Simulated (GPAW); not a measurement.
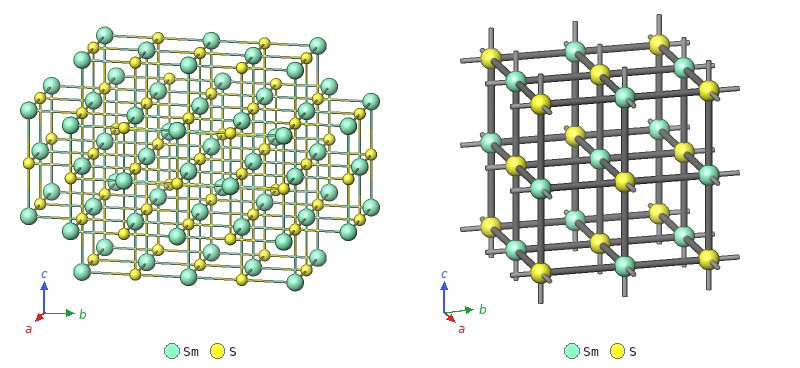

Left: the structure. Right: its underlying net. Nodes are coloured by element. Edges to nodes outside the piece are drawn as stubs.

SmS (space group Fm-3m, No. 225). Coordinates: an entry of the Crystallography Open Database, as set up for an electronic-structure calculation.

Bonds are taken as S–Sm below 3.3 Å. The graph is simplified in the usual way: terminal and isolated atoms are pruned, two-connected atoms become edges.

The result is a uninodal 6-connected, three-periodic net: Sm and S are 6-connected nodes. It is the pcu net, known from NaCl, ReO3 and the B-X framework of perovskite. It is a single net, without interpenetration.

| node | links | point symbol | coordination sequence |
| --- | --- | --- | --- |
| Sm and S | 6 | 4^12.6^3 | 6 18 38 66 102 146 |

The PBE single point behind this (2 atoms in its input) took 1.9 min of wall time on one thread of Arm Neoverse V1. The host was shared with other jobs.
